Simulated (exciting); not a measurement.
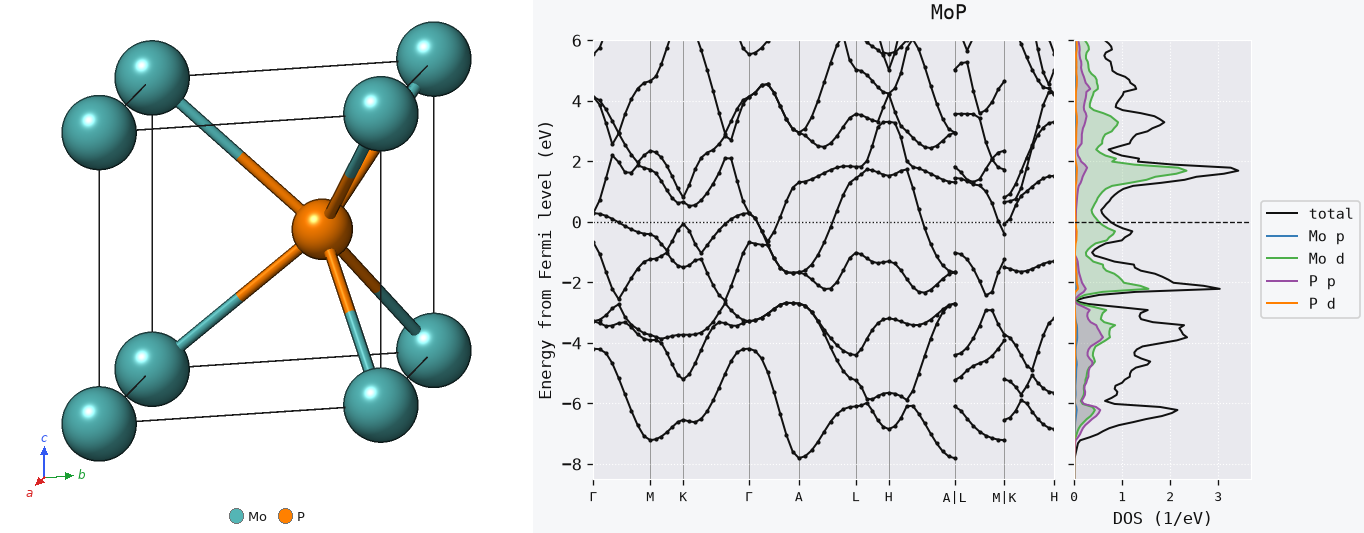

Band structure and density of states, beside the structure. Energies are counted from the Fermi level. The partial curves are projected inside the muffin-tin spheres; the rest of the total lies in parts that aren't drawn and between the spheres.

System: MoP, space group P-6m2, 2 atoms in the cell.

```cif
data_structure
_symmetry_space_group_name_H-M 'P-6m2'
_symmetry_Int_Tables_number 187
_cell_length_a 3.2230
_cell_length_b 3.2230
_cell_length_c 3.1910
_cell_angle_alpha 90.000
_cell_angle_beta 90.000
_cell_angle_gamma 120.000
_cell_volume 28.71
loop_
_atom_site_label
_atom_site_type_symbol
_atom_site_symmetry_multiplicity
_atom_site_Wyckoff_symbol
_atom_site_fract_x
_atom_site_fract_y
_atom_site_fract_z
_atom_site_occupancy
Mo1 Mo 1 a 0.00000 0.00000 0.00000 1
P1 P 1 d 0.33333 0.66667 0.50000 1
```

Computed with exciting: LDA, all-electron LAPW+lo, shipped species files, valence relativity iora*, no spin polarisation, no spin-orbit coupling, 10×10×8 k mesh, Fermi-Dirac smearing of 0.05 eV.

Q: Metal, semiconductor or insulator?

A: A metal: 2 bands cross the Fermi level along this path.

Q: Which levels at Γ lie nearest to the Fermi level?

A: At Γ the nearest levels lie 0.68 eV below and 0.29 eV above the Fermi level.

Bands are joined in order of energy, so crossings between the computed points show as kinks or gaps.

Cost: the LDA band structure behind this (2 atoms in its input) needed 2 min of wall time on one thread of Arm Neoverse V1. The command was `OMP_NUM_THREADS=1 exciting_smp`. The host was shared, so the time is rough.
